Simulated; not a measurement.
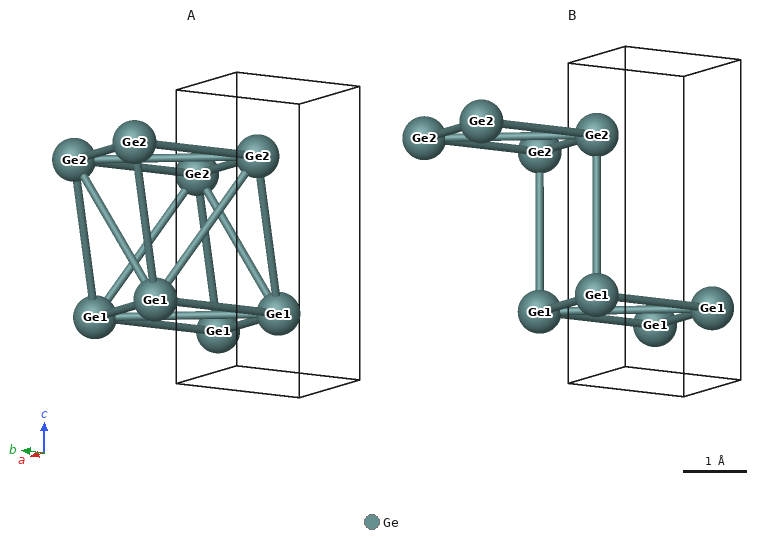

Two geometries of crystalline Ge (set up in Cmcm), drawn at one scale. One is the start of a relaxation, the other its converged end. Style: ball-and-stick. Shown: the cell of the calculation, reduced to other axes, repeated 2 × 2 × 1 with one cell outlined, from a free direction. Lengths and directions refer to the drawn axes.

Level of theory: Kohn-Sham DFT of a periodic cell, PBEsol with D3(BJ), built-in PAW. (plane-wave cutoff 420 eV; k-point mesh 10 × 10 × 6; occupations fermi-dirac; smearing width 0.05 eV; no spin polarisation; cell and atoms relaxed; force threshold 0.01 eV/Å; at most 40 steps)

Question: Which geometry has the lower energy?

Answer: Structure B is the relaxed one. The run lets cell and atoms move. The largest moves relative to the cell, 0.81 Å, are those of Ge1 and Ge2. Ge1 goes along [−1 −2 0]. The drawn cell changes as follows: a 2.976 → 2.814 Å (−5.4 %), b 2.991 → 2.814 Å (−5.9 %), c 4.728 → 5.157 Å (+9.1 %), γ 119.8° → 120.0°; the volume changes by −3.1 %. Near-neighbour distances that change, for instance: Ge1–Ge2 2.924 → 3.817 Å, Ge1–Ge2 (another image) 2.928 → 2.579 Å, Ge1–Ge1 2.991 → 2.814 Å. Within 0.06 Å the space group is P6_3/mmc at the start and P6/mmm at the end; at a tighter tolerance it can be lower. The energy falls by 78.6 meV per atom in 17 accepted moves (21 points after the start). Largest force component: 0.0006 eV/Å at the start, under 0.0001 eV/Å at the end. Pressure: −2.57 GPa at the start and 0.00 GPa at the end. The line search rejected the trial steps at points 4, 11 of the run, counted from 0. The SCF was repeated twice at an unchanged geometry on a basis and grid sized afresh for the cell, which shifted the energy by 0.2 meV per atom at most. The run took 49 s on 2 threads of Arm Neoverse V1 (shared host), peak memory 0.36 GiB.
